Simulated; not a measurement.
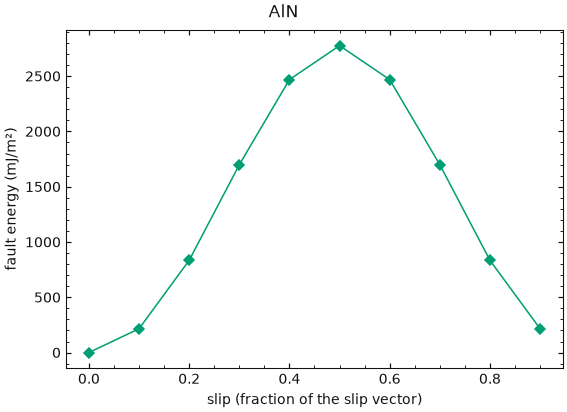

The figure shows the fault energy against slip for AlN, space group F-43m (No. 216).

Starting cell:
```xyz
12
Lattice="2.1849 -2.1849 0.0000 2.1849 0.0000 -2.1849 8.7396 8.7396 8.7396" Properties=species:S:1:pos:R:3 pbc="T T T"
Al    5.6440    1.2742    3.4591
Al    3.4591    1.2742    1.2742
Al    7.8289    3.4591    3.4591
Al   12.1987    5.6440    5.6440
Al    7.8289    5.6440    5.6440
Al    3.4591   -0.9107   -0.9107
N     6.7365    2.3667    2.3667
N     6.7365    0.1818    0.1818
N     6.7365    4.5516    4.5516
N    11.1063    6.7365    6.7365
N     6.7365    6.7365    6.7365
N     2.3667    0.1818    0.1818
```

Calculation: rigid slide of a crystal across a plane by tilting cell vector c, one fault a cell, unrelaxed, by plane-wave density functional theory with PAW datasets, free energies less that of the undisturbed cell; scalar-relativistic. Level: r2SCAN, no spin polarisation.

- wave cutoff: 500 eV
- k mesh: 8×8×2
- occupations: Gaussian
- smearing width: 0.05 eV
- k shift: (0, 0, 0) (mesh steps)
- start: relaxed
- height of the cut: 0 (fraction of cell vector c)
- slip vector: (1, 0) (multiples of cell vectors a and b)

The points at slip 0.6, 0.7, 0.8 and 0.9 follow from computed ones by symmetry.

From this curve and the settings, what does the calculation give for the shear traction and gap on the k mesh at the same points?

The shear traction goes from 0.00 GPa at slip 0.0 to −13.86 GPa at 0.9, not monotonically, with a high of 28.65 GPa at 0.3 and a low of −28.65 GPa at 0.7. The gap on the k mesh stays open and runs from 3.941 eV at slip 0.0 to 3.782 eV at 0.9, with its least value, 3.519 eV, at 0.3.

| slip (fraction of the slip vector) | shear traction (GPa) | gap on the k mesh (eV) |
| --- | --- | --- |
| 0.0 | 0.00 | 3.941 |
| 0.1 | 13.86 | 3.782 |
| 0.2 | 25.39 | 3.608 |
| 0.3 | 28.65 | 3.519 |
| 0.4 | 19.02 | 3.585 |
| 0.5 | 0.00 | 3.604 |
| 0.6 | −19.02 | 3.585 |
| 0.7 | −28.65 | 3.519 |
| 0.8 | −25.39 | 3.608 |
| 0.9 | −13.86 | 3.782 |

Time and hardware: 6 of the runs behind this (r2SCAN single point; inputs of 12 atoms) took 11 to 30 s of wall time each (median 29 s), on 2 threads of Intel Xeon Platinum 8259CL (Skylake/Cascade Lake). Launch command: `dft run input.yaml --threads 2 --pin off --max-ram 5120MiB --backend cpu --events-out ev --progress --plain --runs-dir out`. The hosts were shared, so the times are rough. The program was a development build.
